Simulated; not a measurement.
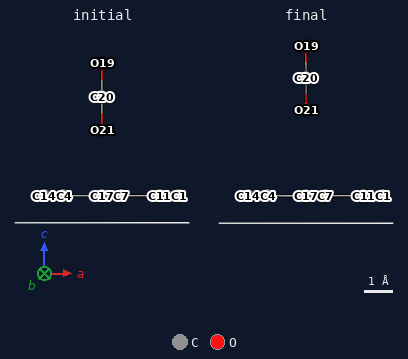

The structure of a slab of composition C19O2 (cut from the R-3m phase) before (left) and after (right) a constrained relaxation, at one scale.

The picture is a ball-and-stick view of the cell of the calculation, outlined in the plane, without the vacuum (origin shifted), seen along the b axis.

Case: 1 CO2 a cell, upright, over a top C site. The slab is the (0 0 1) face of C with CO2 on it. 1 atoms are held fixed.

Computed with DFT PBE+D3(BJ), scalar-relativistic, plane waves, PAW. Set-up: plane-wave cutoff 420 eV; k-point mesh 3 × 3 × 1; occupations gaussian; smearing width 0.05 eV; no spin polarisation; dipole correction; atoms relaxed in a fixed cell; force threshold 0.04 eV/Å; at most 100 steps.

What changed between the two?

An O atom moves most: 0.76 Å along the normal (+c). Largest moves by element: O 0.76 Å, C 0.69 Å. The cell doesn't change. Among the contacts that change: C–O 1.238 → 1.170 Å. After 5 geometry steps the energy has fallen by 0.666 eV per cell of the calculation. The largest force component goes from 6.3 to 0.02 eV/Å. The run took 2.2 min on 2 threads of Arm Neoverse V1, on a shared host, peak memory 1.1 GiB.

Limits of the set-up: the periodic images lie only 7.4 Å apart, so the values are limited by the cell's size.
